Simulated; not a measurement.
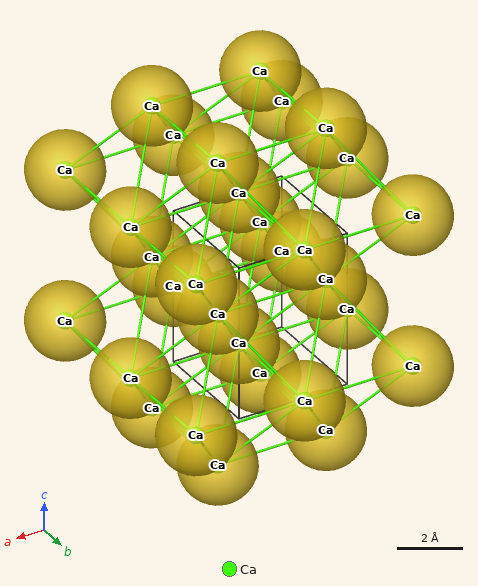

The picture shows: Ca. Isosurface of the valence charge density (pseudo) at 0.1 e/Å³ (yellow), seen at an oblique angle. Sticks mark near contacts.

Space group I4/mmm; a cell that goes back to a database of computed crystals (as listed there, or changed since), not necessarily the ambient phase.

Level of theory: DFT PBE, scalar-relativistic, plane waves, PAW.

Which contacts does the surface bridge?

At this value the density breaks into separate islands; it holds about 80 % of the electrons treated as valence (semicore included). It bridges none of the near contacts. It is pinched off along the shortest Ca–Ca (3.90 Å) contacts. On the grid the lowest density along these lines, outside the cores, is 0.05 e/Å³ (Ca–Ca, 3.90 Å).

The PBE cell relaxation behind this took 20 s on 2 threads of Arm Neoverse V2, with a peak memory of 0.45 GiB. The host was shared with other jobs. The program was a development build.
